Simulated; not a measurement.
**Run report: Ta27N27O, single-point calculation (part 1 of 2)**

System: Ta27N27O (defect cell, 55 atoms in the cell).
Method: DFT PBE, scalar-relativistic, plane waves, PAW, spin-polarised.

The structure derives from an entry of the Crystallography Open Database.

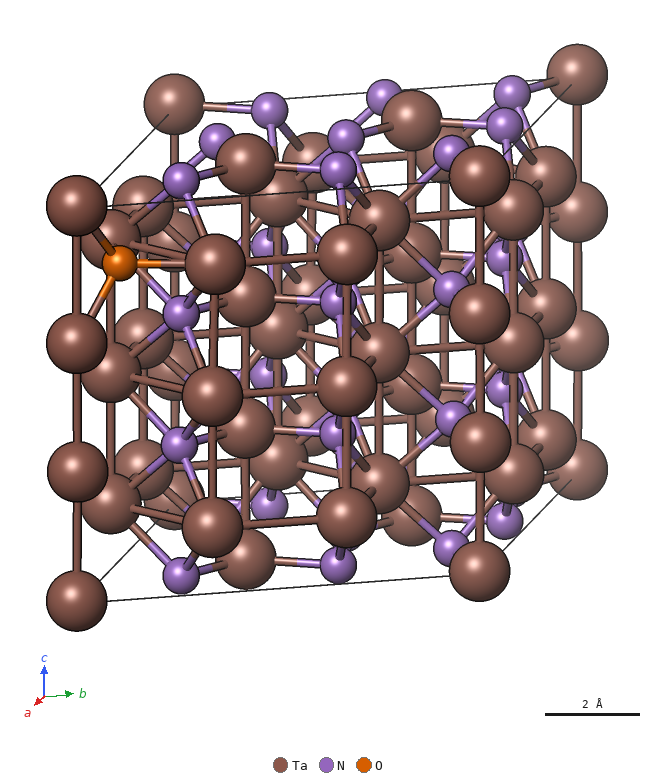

Fig. 1: The input geometry (ball-and-stick view of the cell of the calculation, seen slightly off an axis).

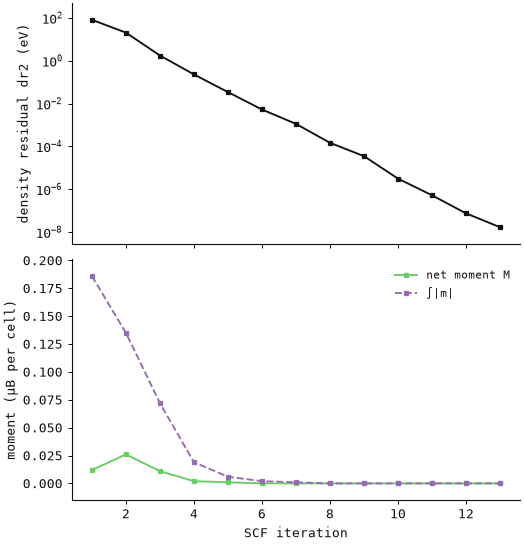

Fig. 2: Convergence of the self-consistent field: density residual dr2 and magnetic moment against the SCF iteration. The residual falls at every step. The net moment stays at 0.0 μB per cell, and ∫|m| falls to zero.

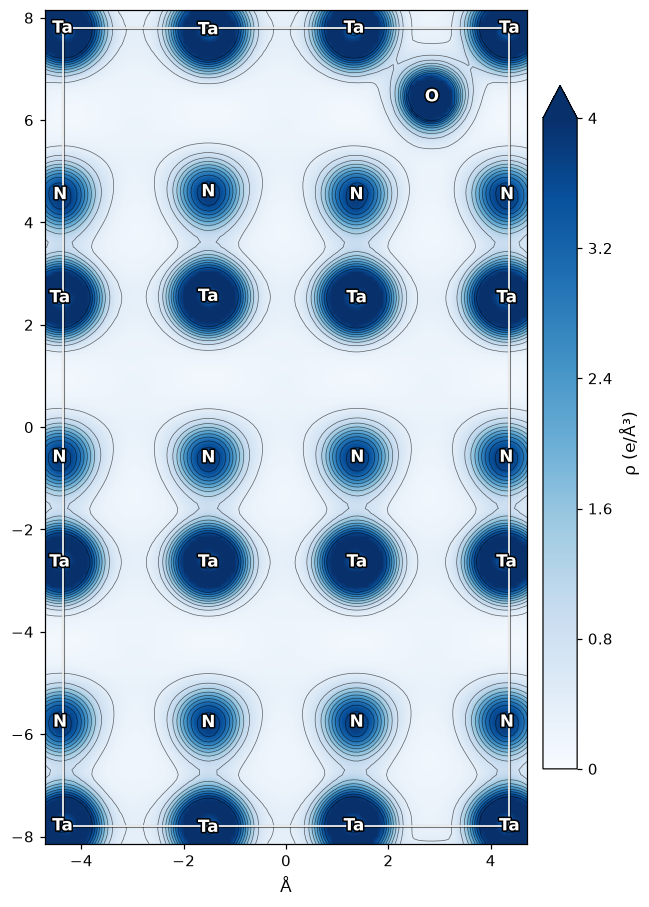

Fig. 3: Valence charge density (pseudo) on the (110) plane of the calculation cell. The section cuts through Ta, N and O sites. Ta–N (2.01 Å): ρ at the midpoint is about 0.95 e/Å³. Ta–O (2.03 Å): ρ at the midpoint is about 0.82 e/Å³. Ta–Ta (2.85 Å): the density is about 0.38 e/Å³ at the midpoint. Ta–Ta (2.90 Å): the density is about 0.34 e/Å³ at the midpoint. Away from the nuclei the density in this plane falls to 0.11 e/Å³ at its lowest. The fields are those of the smooth PAW valence density.

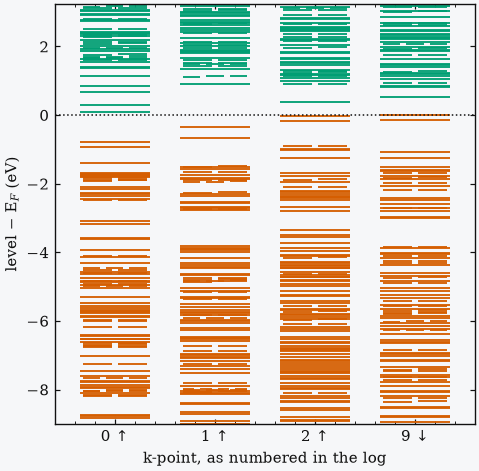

Fig. 4: Kohn–Sham levels near the Fermi level (dotted) at the few k-points that the log prints; levels within 0.02 eV of each other stand side by side. The system is metallic on the full mesh.

These pictures come from the run below.

## The input
```yaml
crystal:
  lattice:
    - [7.794, 4.499868, 0.0]
    - [-7.794, 4.499868, 0.0]
    - [0.0, 0.0, 8.733]
  atoms:
    - { symbol: Ta, position: [0.3339531022, 0.3337920036, 0.1675044887] }
    - { symbol: Ta, position: [0.3338905556, 0.3337621745, 0.4990653109] }
    - { symbol: Ta, position: [0.3327683997, 0.3338250832, 0.8332906035] }
    - { symbol: Ta, position: [0.6665046734, 0.0003144763, 0.1672794099] }
    - { symbol: Ta, position: [0.6664625807, 0.0003061026, 0.4992538671] }
    - { symbol: Ta, position: [0.6590360263, -0.0024488397, 0.8332552872], spin: 0.2 }
    - { symbol: Ta, position: [1.42198e-05, 0.6663735795, 0.1672349168] }
    - { symbol: Ta, position: [1.63937e-05, 0.6663680068, 0.4993477093] }
    - { symbol: Ta, position: [0.0005936901, 0.6681462414, 0.8332749757] }
    - { symbol: Ta, position: [0.33322123, 0.9995496673, 0.1672123085] }
    - { symbol: Ta, position: [0.3332319824, 0.9995902716, 0.4993288883] }
    - { symbol: Ta, position: [0.3314506583, 0.9989898353, 0.8332906587] }
    - { symbol: Ta, position: [0.6658670394, 0.6656940389, 0.167497105] }
    - { symbol: Ta, position: [0.6657878384, 0.6656289598, 0.4990762419] }
    - { symbol: Ta, position: [0.6657780522, 0.6667826338, 0.8332639219] }
    - { symbol: Ta, position: [-0.0007288664, 0.3330672379, 0.1672844952] }
    - { symbol: Ta, position: [-0.000785933, 0.3331229511, 0.4992691402] }
    - { symbol: Ta, position: [0.0020181323, 0.3405650193, 0.8332542058], spin: 0.2 }
    - { symbol: Ta, position: [0.0024960826, -0.0028877681, 0.0071931854], spin: 0.2 }
    - { symbol: Ta, position: [0.0005522937, -0.0009880261, 0.3332870914] }
    - { symbol: Ta, position: [0.0024473475, -0.0028818634, 0.6593647544], spin: 0.2 }
    - { symbol: Ta, position: [0.3332348961, 0.6663234506, 0.000727039] }
    - { symbol: Ta, position: [0.3331490602, 0.6664083494, 0.3333372966] }
    - { symbol: Ta, position: [0.3332600181, 0.666333397, 0.6659089579] }
    - { symbol: Ta, position: [0.6645837876, 0.33501008, 0.0012159879] }
    - { symbol: Ta, position: [0.6662375768, 0.3333599093, 0.3332990987] }
    - { symbol: Ta, position: [0.6645621133, 0.3350327333, 0.6653612512] }
    - { symbol: "N", position: [0.1324293023, 0.8671214134, 0.0013928299] }
    - { symbol: "N", position: [0.1319534191, 0.867651879, 0.3332680144] }
    - { symbol: "N", position: [0.1324485288, 0.8672096959, 0.6651452229] }
    - { symbol: "N", position: [0.4645394453, 0.5350774665, 2.1388e-05] }
    - { symbol: "N", position: [0.4639264004, 0.535678093, 0.3332898412] }
    - { symbol: "N", position: [0.4645060168, 0.535049451, 0.6666039261] }
    - { symbol: "N", position: [0.7938342703, 0.2057375703, 0.0016742977] }
    - { symbol: "N", position: [0.7973370977, 0.2022337942, 0.3332554748] }
    - { symbol: "N", position: [0.7938373737, 0.2057696398, 0.6648249132] }
    - { symbol: "N", position: [0.4027316071, 0.2013064883, 7.02041e-05] }
    - { symbol: "N", position: [0.4039971283, 0.2017320827, 0.3332380309] }
    - { symbol: "N", position: [0.40269208, 0.2012908996, 0.6664887515] }
    - { symbol: "N", position: [0.7339473931, 0.8630983909, 0.005332999] }
    - { symbol: "N", position: [0.7375375951, 0.8687994841, 0.3332922261] }
    - { symbol: "N", position: [0.7339238544, 0.86315804, 0.6612251314] }
    - { symbol: "N", position: [0.0708744189, 0.5359835631, 0.0007804782] }
    - { symbol: "N", position: [0.0708421701, 0.5351084236, 0.3333137332] }
    - { symbol: "N", position: [0.0709102769, 0.5360903758, 0.6658396078] }
    - { symbol: "N", position: [0.1365002615, 0.2656423403, 0.0053762662] }
    - { symbol: "N", position: [0.1307744331, 0.2620480853, 0.3332686725] }
    - { symbol: "N", position: [0.1364374996, 0.2656743465, 0.6612085931] }
    - { symbol: "N", position: [0.4635501579, 0.9286652719, 0.0007677123] }
    - { symbol: "N", position: [0.4644364667, 0.928698609, 0.3333004018] }
    - { symbol: "N", position: [0.4635585546, 0.9286872128, 0.6658561959] }
    - { symbol: "N", position: [0.7983087144, 0.5968693287, 5.03789e-05] }
    - { symbol: "N", position: [0.7978534123, 0.5955844441, 0.3332675775] }
    - { symbol: "N", position: [0.7982904446, 0.5968928185, 0.666479444] }
    - { symbol: O, position: [0.9164629021, 0.0831493437, 0.8332942793], spin: 0.2 }
magnetization:
  spin_polarized: true
basis:
  ecutwfc: 420
  fft_grid_basis: typed
kpoints:
  mp_grid: { grid: [3, 3, 2] }
hamiltonian:
  xc: pbe
  pseudopotentials: { kind: paw }
scf:
  occupations: { method: gaussian, width: 0.05 }
output:
  forces: true
  stress: false
  eigenvalues: true
  bader: true
  write_density: true
  volumetric_format: npy
  populations: true
```

Command:
```bash
dft run input.yaml --threads 8 --pin off --max-ram 16384MiB --backend cpu --events-out ev --progress --plain --runs-dir out
```

## Log
```
Engine: dft, aarch64-unknown-linux-gnu
Pseudopotentials: kind: paw
Pseudopotential: Ta, paw, valence charge 13, recommended cutoff 420 eV (normal), Ta.paw
Pseudopotential: N, paw, valence charge 5, recommended cutoff 420 eV (normal), N.paw
Pseudopotential: O, paw, valence charge 6, recommended cutoff 420 eV (normal), O.paw
Functional definition: PBE
  parameter kappa = 0.804
  parameter beta = 0.06672455060314922
  exchange = pbe_x(kappa = kappa, mu = beta*pi^2/3)
  correlation = pbe_c(beta = beta)
Crystal: 55 atoms, lattice volume = 612.567 Å³
Basis set: ecut = 420 eV, 11897 PW (Γ), exchange–correlation on 128×128×120 points (8 copies of the dense FFT grid, shifted against one another)
Bands: 302, of which v1, the nominal top of the filled ones, is band 246 counted from 1 (245 counted from 0)
Symmetry: 1 space group operations
Space group: P1 (ITA 1), of the structure as read, at distance tolerance 8.5e-5 Å
Magnetic group: BNS 1.1 (UNI 1), of the structure as read, at distance tolerance 8.5e-5 Å
k-points: 10 of 18 (time reversal used)
Non-local potential: Ta, projectors of the file, l = 0: 3, l = 1: 2, l = 2: 2, l = 3: 1
Non-local potential: N, projectors of the file, l = 0: 2, l = 1: 2, l = 2: 1
Non-local potential: O, projectors of the file, l = 0: 2, l = 1: 2, l = 2: 1
PAW form: soft (Blöchl's): semilocal exchange-correlation on the pseudo side does not see the compensation charge
PAW one-centre angular grid: Ta, 590 points (default); XC on 64 Gauss nodes
PAW one-centre angular grid: N, 110 points (default); XC on 64 Gauss nodes
PAW one-centre angular grid: O, 110 points (default); XC on 64 Gauss nodes
Initial density: superposition of atomic densities (chi_scale 0.1, normalization cell, long waves kept (reshape's long-wave potential 0.33 eV rms))
Starting moments: Σ|m| = 1 μB on 5 of 55 sites
Initial wavefunctions: pseudopotential atomic-orbital guess
Functional: x = pbe(κ = 0.804, μ = 0.2195149727645171), c = pbe(β = 0.06672455060314922)
SCF iter   1: F=—  HF=-279181.369810 eV  |F-HF|=—  |Δ(HF+E_count)|=         —  Δρ=4.20e-2 (↑4.20e-2 ↓3.97e-2)  dr2=8.24e1  dr2_m=4.82e-2  M=0.012 μB ∫|m|=0.186 μB  β_m=0.30  ethr=3.10e-3  ⟨swp⟩=5.8  Hψ=22621  notcnv=0  defer=154
Mixer restart at iter 1: flushing history
preconditioner: auto → Resta (q_TF=auto, 2.630 Å⁻¹)  ε∞=7.2  [insulator: Δε(μ)=0.083 eV  Ē_g=9.990 eV  σ=0.050 eV  W_gap=0.76  n_scr=198 (ndim 8)  ℏωp=24.9 eV  f_vac=0.000  D(μ)=2.33/eV (n_scr^D=8)  ε∞_Penn≈7.2]
spin=Collinear: Resta preconditioning applied to the charge; magnetization (m = ρ↑ − ρ↓) channel mixes plain (no charge-response kernel on spin).
SCF iter   2: F=—  HF=-279168.926307 eV  |F-HF|=—  |Δ(HF+E_count)|=    1.24e1  Δρ=2.30e-2 (↑2.30e-2 ↓2.19e-2)  dr2=2.07e1  dr2_m=2.66e-2  M=0.026 μB ∫|m|=0.135 μB  β_m=0.44  ethr=3.10e-3  ⟨swp⟩=3.0  Hψ=9963  notcnv=0  defer=996
preconditioner: auto → Kerker (q_TF=auto, 2.630 Å⁻¹)  [metal: Δε(μ)=0.007 eV  Ē_g=9.806 eV  σ=0.050 eV  W_gap=0.08  n_scr=198 (ndim 8)  ℏωp=24.9 eV  f_vac=0.000  D(μ)=6.70/eV (n_scr^D=26)]
spin=Collinear: Kerker preconditioning applied to the charge; magnetization (m = ρ↑ − ρ↓) channel mixes plain (no charge-response kernel on spin).
SCF iter   3: F=—  HF=-279167.274580 eV  |F-HF|=—  |Δ(HF+E_count)|=    1.65e0  Δρ=1.07e-2 (↑1.05e-2 ↓1.07e-2)  dr2=1.77e0  dr2_m=4.53e-3  M=0.011 μB ∫|m|=0.072 μB  β_m=0.67  ethr=3.10e-3  ⟨swp⟩=3.1  Hψ=9113  notcnv=0  defer=1010
SCF iter   4: F=—  HF=-279168.492063 eV  |F-HF|=—  |Δ(HF+E_count)|=    1.22e0  Δρ=2.38e-3 (↑2.34e-3 ↓2.38e-3)  dr2=2.32e-1  dr2_m=4.26e-5  M=0.002 μB ∫|m|=0.019 μB  β_m=0.80  ethr=3.60e-4  ⟨swp⟩=2.9  Hψ=9127  notcnv=0  defer=1010
SCF iter   5: F=—  HF=-279168.491585 eV  |F-HF|=—  |Δ(HF+E_count)|=   4.78e-4  Δρ=9.30e-4 (↑9.30e-4 ↓9.29e-4)  dr2=3.47e-2  dr2_m=1.58e-6  M=0.001 μB ∫|m|=0.006 μB  β_m=0.81  ethr=4.71e-5  ⟨swp⟩=2.5  Hψ=8930  notcnv=0  defer=1010
SCF iter   6: F=—  HF=-279168.491677 eV  |F-HF|=—  |Δ(HF+E_count)|=   9.21e-5  Δρ=3.73e-4 (↑3.73e-4 ↓3.73e-4)  dr2=5.34e-3  dr2_m=1.42e-7  M=0.000 μB ∫|m|=0.002 μB  β_m=0.91  ethr=7.05e-6  ⟨swp⟩=2.0  Hψ=8806  notcnv=0  defer=1010
SCF iter   7: F=—  HF=-279168.493536 eV  |F-HF|=—  |Δ(HF+E_count)|=   1.86e-3  Δρ=1.44e-4 (↑1.44e-4 ↓1.44e-4)  dr2=1.14e-3  dr2_m=2.72e-8  M=0.000 μB ∫|m|=0.001 μB  β_m=0.95  ethr=1.08e-6  ⟨swp⟩=2.0  Hψ=8998  notcnv=0  defer=1010
SCF iter   8: F=—  HF=-279168.493444 eV  |F-HF|=—  |Δ(HF+E_count)|=   9.20e-5  Δρ=5.93e-5 (↑5.93e-5 ↓5.91e-5)  dr2=1.49e-4  dr2_m=5.53e-9  M=-0.000 μB ∫|m|=0.000 μB  β_m=0.92  ethr=2.31e-7  ⟨swp⟩=2.0  Hψ=8806  notcnv=0  defer=1010
SCF iter   9: F=—  HF=-279168.493456 eV  |F-HF|=—  |Δ(HF+E_count)|=   1.23e-5  Δρ=2.41e-5 (↑2.41e-5 ↓2.41e-5)  dr2=3.55e-5  dr2_m=1.56e-9  M=-0.000 μB ∫|m|=0.000 μB  β_m=0.91  ethr=3.02e-8  ⟨swp⟩=2.0  Hψ=8823  notcnv=0  defer=1010
SCF iter  10: F=—  HF=-279168.493387 eV  |F-HF|=—  |Δ(HF+E_count)|=   6.87e-5  Δρ=8.71e-6 (↑8.71e-6 ↓8.56e-6)  dr2=3.17e-6  dr2_m=2.52e-10  M=-0.000 μB ∫|m|=0.000 μB  β_m=0.93  ethr=7.22e-9  ⟨swp⟩=2.0  Hψ=8558  notcnv=0  defer=1010
SCF iter  11: F=—  HF=-279168.493387 eV  |F-HF|=—  |Δ(HF+E_count)|=   1.18e-7  Δρ=3.53e-6 (↑3.50e-6 ↓3.53e-6)  dr2=5.29e-7  dr2_m=1.55e-11  M=-0.000 μB ∫|m|=0.000 μB  β_m=0.87  ethr=6.45e-10  ⟨swp⟩=2.0  Hψ=8802  notcnv=0  defer=1010
SCF iter  12: F=—  HF=-279168.493387 eV  |F-HF|=—  |Δ(HF+E_count)|=   4.45e-8  Δρ=1.30e-6 (↑1.29e-6 ↓1.30e-6)  dr2=7.56e-8  dr2_m=6.11e-12  M=-0.000 μB ∫|m|=0.000 μB  β_m=0.94  ethr=1.08e-10  ⟨swp⟩=2.0  Hψ=8802  notcnv=0  defer=1010
SCF iter  13: F=-279168.493387 eV  HF=-279168.493387 eV  |F-HF|=1.46e-8  |Δ(HF+E_count)|=   1.34e-9  Δρ=5.79e-7 (↑5.77e-7 ↓5.79e-7)  dr2=1.71e-8  dr2_m=7.95e-13  M=-0.000 μB ∫|m|=0.000 μB  ethr=1.54e-11  ⟨swp⟩=11.8  Hψ=32447  notcnv=0
SCF 1 converged in 13 iterations: F = -279168.493387 eV  dr2 = 1.71e-8
  greatest PAW one-centre occupation: 1.000 electrons in one spin orbital (limit 2), on the Ta atom at site 24 (counted from 0), in its partial waves of l = 0
WARN: the starting moments were not kept: the SCF closed with an absolute magnetisation of 2.3e-6 μB, where they sum to 1 μB in size (5 sites). That is at most 0.1 of that sum. Measured as dr2_m measures the in/out step, that magnetisation stands 1.2e-13 eV from none, at or under the dr2_threshold of 1.0e-7 eV: it is no larger than a step whose dr2_m would equal this threshold. The system may hold no moment; this SCF shows only that its start led to no more than that. To try another start: raise the starting moments (crystal.atoms[].spin, magnetization.per_species, magnetization.initial_magnetization, or on a non-collinear deck that types none of these the spinor_matrix: blocks that start its atoms; where the total moment is fixed, keep their sum and leave initial_magnetization as it is; typed ones take the place of any that the run laid by itself, positive ones on a crystal's lanthanoids without a Hubbard term where scf.initial_density.shell_occupations: [] is typed) or, if the notice of its spin-set hold's release reads "site moments contracting" or "site moments show no strong build", lengthen the hold (scf.mixing.spin_hold: { on: { confirm: 4 } }). Each may lead to a state that holds a moment. A second SCF, from the converged charge density, with the starting moments and any scf.initial_density.shell_occupations laid on it anew, would have followed, and was not run: the deck does not ask for one (magnetization.retry_lost_moments is false, the default). To let it run, set magnetization.retry_lost_moments: true and run the deck again, where that key's refused combinations let it; where memory then withholds it, that run's warning says so.
SCF converged after 13 iterations
Magnetization: -0.0000 μB (246.0000 up, 246.0000 down)
Absolute magnetization: 0.0000 μB (∫|ρ↑−ρ↓|, with the PAW one-centre terms)
Spin contamination: 0.0000 ħ² per cell (⟨S²⟩ above its minimum at these occupations)
Per-site moments (μB) at R_I (Å): [(-1.2918438087222826e-9, 0.8700485199913316), (-1.6728396371904372e-9, 0.8701154735201702), (-9.479633904523143e-9, 0.8901933006733243), (-4.260741376531111e-9, 0.8888526280420732), (-4.379101870263908e-9, 0.8887702707695108), (5.2321383489840155e-8, 0.8429692870943893), (-3.928490488002594e-9, 0.8874777365598188), (-3.455102631560224e-9, 0.8875742910241565), (-1.527954048539628e-8, 0.8890599968939494), (-3.577960677309749e-9, 0.8875216052311651), (-3.5510368156528942e-9, 0.8874725714462944), (-1.575699300669566e-8, 0.8891332356978673), (-2.144406790702787e-9, 0.870043415644579), (-1.775509167897462e-9, 0.8703024333510989), (-1.0049972280875106e-8, 0.8902262438785851), (-4.3711330948731066e-9, 0.888759331903409), (-4.798162648590739e-9, 0.8888680653073832), (5.214090189906818e-8, 0.8429602761845317), (6.804646111807056e-8, 0.8357495694572794), (-1.7542472678455866e-9, 0.8447838985233408), (6.663252564552954e-8, 0.8357159951280387), (-1.7835332639537527e-8, 0.8434415085922081), (6.112018207025435e-9, 0.8407534826812889), (-1.7066066090621286e-8, 0.8434681081478629), (-1.270300745789251e-8, 0.8311595244021978), (6.088186040119094e-9, 0.8430605156113558), (-1.152656217249298e-8, 0.8312095170489179), (-3.1142318251767935e-8, 0.8359234770560448), (-2.6081479768002567e-8, 0.8447838985233408), (-3.1642888770319964e-8, 0.8358753662145563), (-2.305496285216761e-9, 0.8441103629224769), (-1.5589973405532056e-8, 0.8407534826812889), (-2.3830377880792543e-9, 0.8440440512750212), (-3.533768837142742e-8, 0.8311595244021978), (-9.036808221348857e-9, 0.8430619914726277), (-3.636733675010279e-8, 0.8312095170489179), (-1.8633872014159802e-9, 0.8419345679966133), (-1.3897211588100754e-8, 0.8431117328231573), (-3.2091112708350487e-9, 0.841992979700821), (-4.967271574041317e-8, 0.8634172965654395), (-2.5159740877132255e-8, 0.8456124951164831), (-5.018695130793199e-8, 0.8633364819513422), (-2.178945931235981e-8, 0.8435012846370606), (-1.170498010296969e-8, 0.8433233892132858), (-2.227900332592254e-8, 0.8434681081478629), (-4.9709681494750794e-8, 0.86335636555535), (-2.4902974725424903e-8, 0.8456813614018884), (-4.8706802130790665e-8, 0.8634411392109697), (-2.1848382396900218e-8, 0.8434415085922081), (-1.1982136479946865e-8, 0.8432699180330594), (-2.1746513560078172e-8, 0.8434804015189751), (-2.0334357083392617e-9, 0.8419584555031894), (-1.3561012623308026e-8, 0.8430605156113558), (-1.4880600492643123e-9, 0.8419604468219404), (1.288144498172884e-7, 0.8357159951280387)]
Free energy (F): -279168.493387 eV
Harris-Foulkes:  -279168.493387 eV  (|F-HF|=1.46e-8)
Internal energy: -279168.478109 eV  (E = F + TS)
E sigma→0 (E₀):  -279168.485748 eV
Entropy (-TS):   -0.015278 eV (-0.278 meV/atom)
Fermi energy:    19.772557 eV
```

The run behind this (55 atoms in its input) needed 4.2 min on 8 threads of Arm Neoverse V2, with a peak memory of 7.6 GiB. The host was shared, and the program was a development build.
